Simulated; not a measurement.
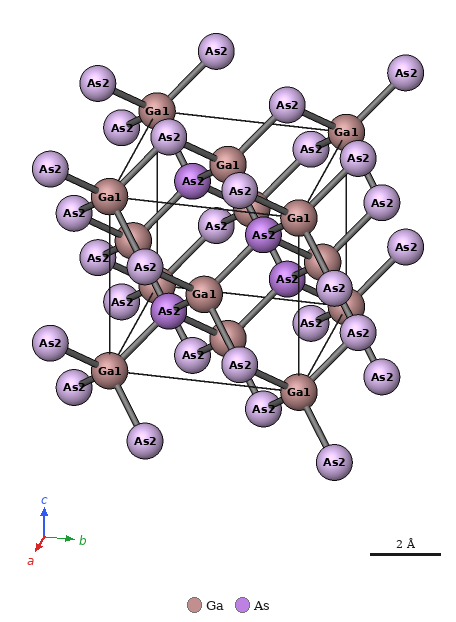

**Figure 1.** The structure (ball-and-stick view of the cell 4 times as large as that of the calculation, set on its symmetry axes, seen at an oblique angle; neighbours outside the cell are drawn fainter; atoms are numbered from 1 in the order of the input).

# Mending a single-point calculation on GaAs

System: GaAs (F-43m, 2 atoms in the cell).
Method of run A: DFT, lda+u, plane waves, PAW.

The structure derives from an entry of the Crystallography Open Database. Text and figures count atoms from 1; the logs count them from 0 in places.

### The input, run A
```yaml
crystal:
  lattice:
    - [0.0, 2.8045835593, 2.8045835593]
    - [2.8045835593, 0.0, 2.8045835593]
    - [2.8045835593, 2.8045835593, 0.0]
  atoms:
    - { symbol: Ga, position: [0.0, 0.0, 0.0] }
    - { symbol: As, position: [0.25, 0.25, 0.25] }
basis:
  ecutwfc: 500
kpoints:
  mp_grid: { grid: [8, 8, 8] }
hamiltonian:
  xc: lda+u
scf:
  occupations: { method: gaussian, width: 0.02 }
  max_iter: 60
output:
  forces: true
  eigenvalues: true
  stress: true
```

Launched with:
```bash
dft run input.yaml --threads 1 --pin off --max-ram 2560MiB --backend cpu --events-out ev --progress --plain --runs-dir out
```

Hardware: 1 thread of Arm Neoverse V2, 112 GiB of memory available, shared host.

### Output (run A)
```
Error: YAML parse error: error: line 14 column 7: hamiltonian.xc: unknown variant `lda+u`, expected one of `lda`, `lda-pw`, `pw92`, `pbe`, `pbesol`, `rpbe`, `revpbe`, `blyp`, `pbe0`, `revpbe0`, `b3lyp`, `b3lyp5`, `hse06`, `wpbeh`, `hiss`, `lc_wpbe`, `cam_b3lyp`, `hf`, `r2scan`, `r2scanh`, `r2scan0`, `r2scan50`
  --> <input>:14:7
   |
12 |   mp_grid: { grid: [8, 8, 8] }
13 | hamiltonian:
14 |   xc: lda+u
   |       ^ hamiltonian.xc: unknown variant `lda+u`, expected one of `lda`, `lda-pw`, `pw92`, `pbe`, `pbesol`, `rpbe`, `revpbe`, `blyp`, `pbe0`, `revpbe0`, `b3lyp`, `b3lyp5`, `hse06`, `wpbeh`, `hiss`, `lc_wpbe`, `cam_b3lyp`, `hf`, `r2scan`, `r2scanh`, `r2scan0`, `r2scan50`
15 | scf:
16 |   occupations: { method: gaussian, width: 0.02 }
   |
```

Question: Diagnose this run and give a change of the input that cures it.

Answer: A setting was made wrong on purpose: an unknown functional (`hamiltonian.xc`). The program refused the input: “YAML parse error: error: line 14 column 7: hamiltonian.xc: unknown variant `lda+u`, expected one of `lda`, `lda-pw`, `pw92`, `pbe`, `pbesol`, `rpbe`, `revpbe`, `blyp`, `pbe0`, `revpbe0`, `b3lyp`, `b3lyp5`, `hse06`, `wpbeh`, `hiss`, `lc_wpbe`, `cam_b3lyp`, `hf`, `r2scan`, `r2scanh`, `r2scan0`, `r2scan50` --> …”

A run of the same system that converges differs from this input as follows (lines with − go, lines with + come):
```diff
-  xc: lda+u
+  xc: r2scan
-  max_iter: 60
```

### Output, shortened to warnings, some set-up lines, iterations and results (run B)
```
Basis set: ecut = 500 eV, 1139 PW (Γ), exchange–correlation on 120×120×120 points (64 copies of the dense FFT grid, shifted against one another)
Symmetry: 24 space group operations
k-points: 29 of 512 (time reversal used)
Initial density: superposition of atomic densities (neutral atoms: chi_scale 0, normalization atom), corrected by the library's trained network
[...]
SCF iter   1: F=—  HF=-8655.733638 eV  |F-HF|=—  |Δ(HF+E_count)|=         —  Δρ=7.99e-3  dr2=1.06e-2  dr2_τ=4.89e-3  ethr=1.77e-3  ⟨swp⟩=6.0  Hψ=2472  notcnv=0
SCF iter   2: F=—  HF=-8655.744806 eV  |F-HF|=—  |Δ(HF+E_count)|=   1.12e-2  Δρ=1.67e-3  dr2=1.37e-3  dr2_τ=3.72e-5  ethr=3.80e-5  ⟨swp⟩=3.0  Hψ=1373  notcnv=0
SCF iter   3: F=—  HF=-8655.744410 eV  |F-HF|=—  |Δ(HF+E_count)|=   3.96e-4  Δρ=1.55e-3  dr2=3.81e-4  dr2_τ=3.24e-6  ethr=4.90e-6  ⟨swp⟩=2.0  Hψ=899  notcnv=0
SCF iter   4: F=—  HF=-8655.744612 eV  |F-HF|=—  |Δ(HF+E_count)|=   2.02e-4  Δρ=2.70e-4  dr2=2.11e-5  dr2_τ=4.93e-7  ethr=1.36e-6  ⟨swp⟩=3.0  Hψ=968  notcnv=0
SCF iter   5: F=—  HF=-8655.744599 eV  |F-HF|=—  |Δ(HF+E_count)|=   1.23e-5  Δρ=4.96e-5  dr2=1.35e-6  dr2_τ=1.09e-8  ethr=7.52e-8  ⟨swp⟩=2.0  Hψ=928  notcnv=0
SCF iter   6: F=-8655.744599 eV  HF=-8655.744599 eV  |F-HF|=1.92e-8  |Δ(HF+E_count)|=   4.67e-7  Δρ=1.27e-5  dr2=7.55e-8  dr2_τ=2.14e-9  ethr=3.57e-10  ⟨swp⟩=3.3  Hψ=2195  …
SCF 1 converged in 6 iterations: F = -8655.744599 eV  dr2 = 7.55e-8
SCF converged after 6 iterations
Free energy (F): -8655.744599 eV
Harris-Foulkes:  -8655.744599 eV  (|F-HF|=1.92e-8)
Internal energy: -8655.744599 eV  (E = F + TS)
E sigma→0 (E₀):  -8655.744599 eV
Fermi energy:    8.870705 eV
--- Per-component energies (eV) ---
  E_band       = -323.247646
  E_kinetic    = 219.319753
  E_local      = -3884.607381  (includes V_loc(G=0)·N_el)
  E_nonlocal   = -242.957052
  E_hartree    = 1963.634659
  E_xc         = -137.036166
  E_vxc        = -144.507460  (∫ρ·V_xc dr)
  E_paw        = -3851.834076  (= ΣΔE_a)
  E_vpaw       = -205.286908  (= ΣTr[D̂ρ^β])
  E_aug_tail   = -0.000052  (compensation charges beyond the density's cutoff)
  E_vtau       = 7.530111  (kinetic-family band-sum trace: ∫τ·v_τ [+ j·A + Jᵃ·Aᵃ] dr)
  E_ewald      = -2720.153806
  E_core_change = -2.110478  (= ΣΔE_core)
  E_smearing   = -0.000000  (= −TS)
  E_closure    = 0.000000  (closes the sum)
  Σ components = -8655.744599   (vs F -8655.744599, Δ=0.00e0)
--- Forces (eV/Å), atoms counted from 1 ---
  atom   1  Ga     0.00000000    -0.00000000    -0.00000000
  atom   2  As    -0.00000000     0.00000000    -0.00000000
  max |Σ_I F_I| component: 2.30e-16 eV/Å
--- Stress (GPa, compression-positive) ---
        2.369835       0.000000      -0.000000
       -0.000000       2.369835       0.000000
       -0.000000       0.000000       2.369835
  P = ⅓ Tr σ = 2.3698 GPa (23.698 kbar)
```

### The two runs side by side

```csv
quantity,run A,run B
outcome,refused,converged
free energy per atom (eV),–,−4327.8723
gap on the mesh (eV),–,1.21
pressure (GPa),–,2.37
volume per atom (Å³),–,22.06
largest force (eV/Å),–,0.000
SCF iterations,–,6
irreducible k-points,–,29
plane waves at Γ,–,1139
```
